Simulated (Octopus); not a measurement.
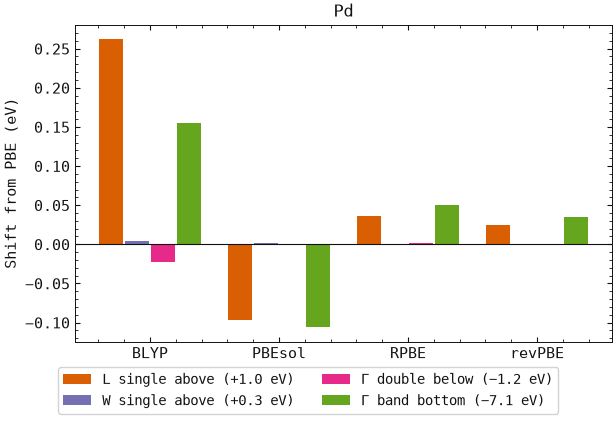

Levels near the Fermi level of fcc Pd, space group Fm-3m (No. 225), 1 atom in the primitive cell (cubic a = 3.893 Å), a metal, by five methods on one cell, as shifts from PBE. Each level is counted from the Fermi level of its run and named by k point, degeneracy (spin aside) and side; the legend gives its PBE energy; the band bottom is the lowest valence level above the core-like shells.

Which method departs most from PBE, and how?

Answer. BLYP: it moves L single above by +0.26 eV, W single above by 0.00 eV, Γ double below by −0.02 eV and Γ band bottom by +0.16 eV. At these levels the other methods stay within 0.11 eV of PBE.

How does the occupied bandwidth compare?

Answer. The Fermi level lies 6.97 eV (BLYP), 7.12 eV (PBE), 7.23 eV (PBEsol), 7.08 eV (RPBE) and 7.09 eV (revPBE) above the band bottom.

| method | L single above (eV) | W single above (eV) | Γ double below (eV) | Γ band bottom (eV) |
| --- | --- | --- | --- | --- |
| BLYP | 1.30 | 0.31 | −1.23 | −6.97 |
| PBE | 1.03 | 0.31 | −1.21 | −7.12 |
| PBEsol | 0.94 | 0.31 | −1.21 | −7.23 |
| RPBE | 1.07 | 0.31 | −1.21 | −7.08 |
| revPBE | 1.06 | 0.31 | −1.21 | −7.09 |

Settings. BLYP: pseudodojo_pbe (PseudoDojo 0.5, PBE), 12×12×12 k mesh, Fermi-Dirac smearing of 0.05 eV (Octopus 16.4). PBE: pseudodojo_pbe (PseudoDojo 0.5, PBE), 12×12×12 k mesh, Fermi-Dirac smearing of 0.05 eV (Octopus 16.4). PBEsol: pseudodojo_pbe (PseudoDojo 0.5, PBE), 12×12×12 k mesh, Fermi-Dirac smearing of 0.05 eV (Octopus). RPBE: pseudodojo_pbe (PseudoDojo 0.5, PBE), 12×12×12 k mesh, Fermi-Dirac smearing of 0.05 eV (Octopus 16.4). revPBE: pseudodojo_pbe (PseudoDojo 0.5, PBE), 12×12×12 k mesh, Fermi-Dirac smearing of 0.05 eV (Octopus 16.4). No run carries moments or holds spin-orbit coupling.

BLYP, PBEsol, RPBE and revPBE: the potentials were made for another functional. BLYP, PBEsol, RPBE and revPBE: with so many states at the Fermi level a magnetic or distorted state may lie lower. The Fermi levels are those of this mesh and smearing.

Wall-clock times: PBE equation of state, 2.9 min; RPBE single point, 3 min; BLYP single point, 3 min; revPBE single point, 3.1 min; PBEsol single point, 3.1 min. They ran on one thread of Arm Neoverse V2 or Intel Xeon Platinum 8488C (Sapphire Rapids). Launch command: `OMP_NUM_THREADS=1 octopus > out.log`. Each time covers all that its run computed. The hosts were shared with other jobs, which can slow a run.
